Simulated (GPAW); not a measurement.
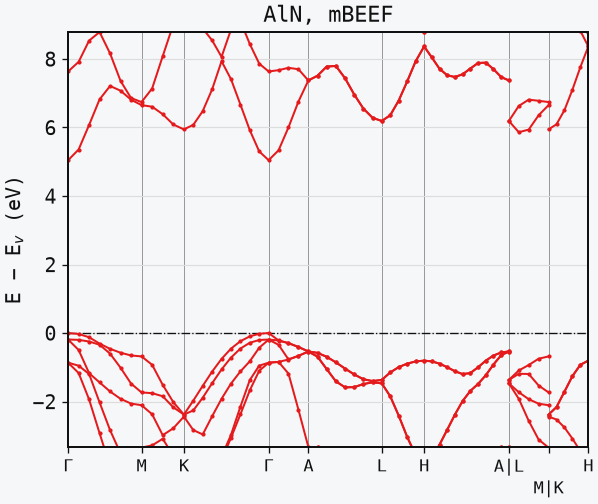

Band structure. Energies are counted from the top of the valence band.

Question: Which Bravais lattice do the labels of the path belong to?

Answer: A hexagonal (primitive) lattice: the path Γ–M–K–Γ–A–L–H–A|L–M|K–H runs through the special points of its Brillouin zone.

System: wurtzite AlN, space group P6_3mc, 4 atoms in the cell; a = 3.113 Å, c = 4.981 Å (hexagonal axes).

Method: mBEEF, GPAW PAW data sets (gpaw-data 1.2.1), no spin polarisation, no spin-orbit coupling, 7×7×4 k mesh, 800 eV cutoff, Fermi-Dirac smearing of 0.05 eV (GPAW).

Question: Metal, semiconductor or insulator, and what is the gap?

Answer: An insulator. The gap along this path is 5.04 eV and direct: both edges lie at Γ.

Question: How many bands meet at the valence-band top?

Answer: The top valence level at Γ is a single band, not degenerate (spin aside). The next level lies only 0.19 eV lower.

Question: What are the direct gaps at L, M and H?

Answer: The direct gaps are 7.56 eV at L, 7.34 eV at M and 9.17 eV at H.

The PAW data sets were made with another functional.

The mBEEF band structure behind this (4 atoms in its input) took 1.9 min on one thread of Intel Xeon Platinum 8488C (Sapphire Rapids). The host was shared, so the time is rough.
